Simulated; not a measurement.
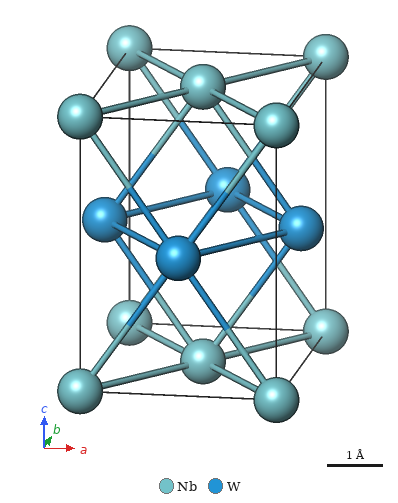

The figure gives a ball-and-stick picture of the atoms, viewed slightly off an axis. The edges of the conventional unit cell are marked.

Unit-cell dimensions: a = 3.66 Å, b = 5.15 Å, c = 5.20 Å, α = 90.00°, β = 90.00°, γ = 90.00°.

Count the atoms and give the formula.

Answer. NbW. The cell holds 2 Nb, 2 W, counting shared atoms by their share.

What lattice type does the structure have?

Answer. Base-centred orthorhombic.

Determine the space group.

Answer. Cmmm (No. 65), with Nb on 2a and W on 2c.

In how many dimensions do the bonds extend?

Answer. The bonds build a three-dimensional framework.

Origin of the cell: a structure listed in the Materials Project. Earlier steps of the study may have refined or changed the cell and positions. It was run through an electronic-structure code as a DFT input.

At this level of theory the cell isn't at rest (stretched, at -49 GPa), so its distances can differ from those at equilibrium, the more so the softer the solid.

Cost: the LDA+D3(BJ) single point behind this (2 atoms in its input) took 4.5 s on one thread (processor not recorded). Command: `dft run input.yaml --threads 1 --pin off --max-ram 1331MiB --backend cpu --events-out ev --progress --plain --runs-dir out`. The program was a development build.
